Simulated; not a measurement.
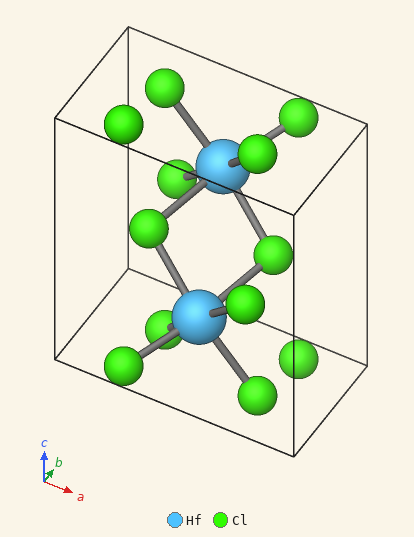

Structure drawing (ball-and-stick), viewed slightly off an axis. The lines enclose the conventional unit cell; boundary atoms appear with their images. Cell: a = 6.34 Å, b = 7.43 Å, c = 6.20 Å, α = 90.00°, β = 108.65°, γ = 90.00°.

The structure was taken from a structure as deposited in the Crystallography Open Database. Earlier steps of the study may have refined or changed the cell and positions. An electronic-structure calculation with the program was run on it.

**Notes on the structure:**

The material is HfCl₄. The symmetry is that of P2/c (No. 13), on a primitive monoclinic lattice. One cell contains 2 Hf, 8 Cl, 10 atoms in all. Each Hf atom is coordinated by six Cl in a distorted octahedral arrangement at about 2.3 to 2.7 Å. Cl takes two kinds of site: 4g with two Hf in a bent arrangement at about 2.5 to 2.7 Å; 4g with one Hf at about 2.3 Å. The bonds build HfCl4 chains along [001].

Level of theory and settings: DFT r2SCAN, scalar-relativistic, plane waves, PAW, an energy cutoff of 500 eV, k-points about 0.27 Å⁻¹ apart, Gaussian smearing of 0.02 eV, no spin polarisation.

**Classify it as metallic or gapped, with the value.**

An insulator at this level, with a gap of 4.38 eV, indirect.

**How are the electrons shared out in a Bader analysis?**

Hf +2.46 e; Cl -0.66 to -0.57 e.

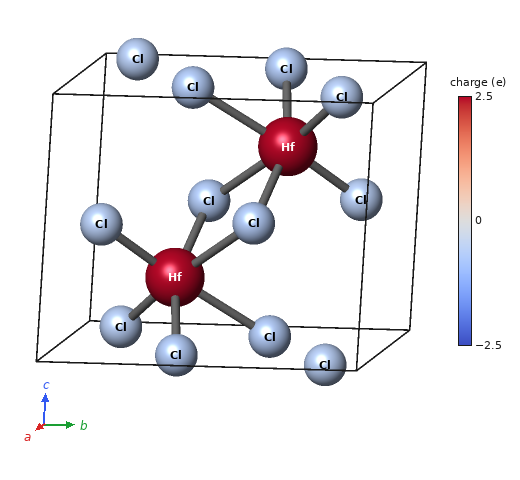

The atoms coloured by those charges. The run's cell of 10 atoms is drawn, so axes and origin can differ from the first picture.

**Is the structure in equilibrium?**

No. The largest force is 0.14 eV/Å, on Cl. The pressure is 0.0 GPa, close to zero.

The r2SCAN single point behind this (10 atoms in its input) took 3.3 min (wall time) on 2 threads of Arm Neoverse V2, with a peak memory of 2.5 GiB. The command was `dft run input.yaml --threads 2 --pin off --max-ram 5120MiB --backend cpu --events-out ev --progress --plain --runs-dir out`. The host was shared, so the time is rough. The program was a development build.
